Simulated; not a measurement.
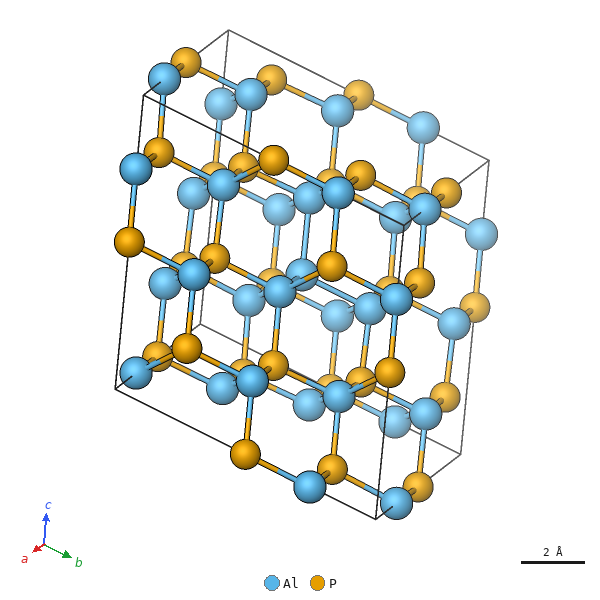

Shown here is a ball-and-stick view of the crystal, taken slightly off an axis. The frame is the supercell; atoms at its boundary are shown with their periodic copies. The host is AlP, in a cell of 32 sites, and the cell carries a charge of -1.

What defect is present?

Answer. Aluminium on a phosphorus site (an antisite). It is bonded to four Al in a tetrahedral arrangement at about 2.5 Å.

All computed values are from DFT PBE, scalar-relativistic, plane waves, PAW. Settings: cutoff 420 eV, a 2×2×2 k-point grid, Gaussian smearing of 0.01 eV, collinear spins.

Does a spin moment come with the defect?

Answer. Yes, a net moment of 1.0 μB per cell in this solution, though bands are partly filled on the k-mesh, so it needn't be a moment of the defect.

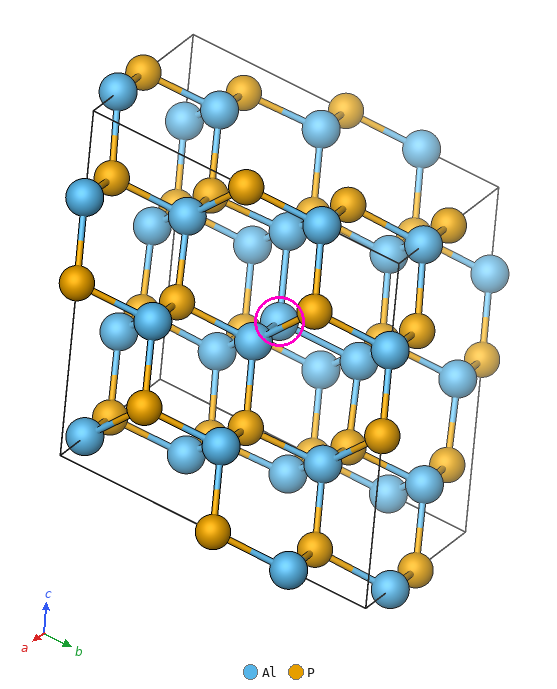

The same cell with a ring at the defect's site.

The atoms were relaxed in the host's cell with DFT PBE, scalar-relativistic, plane waves, PAW.

Run time: a run of the PBE relaxation behind this (32 atoms in its input) needed 44 s on 4 threads of Arm Neoverse V1, with a peak memory of 1.5 GiB. The machine was shared, so the time is rough. The program was a development build.
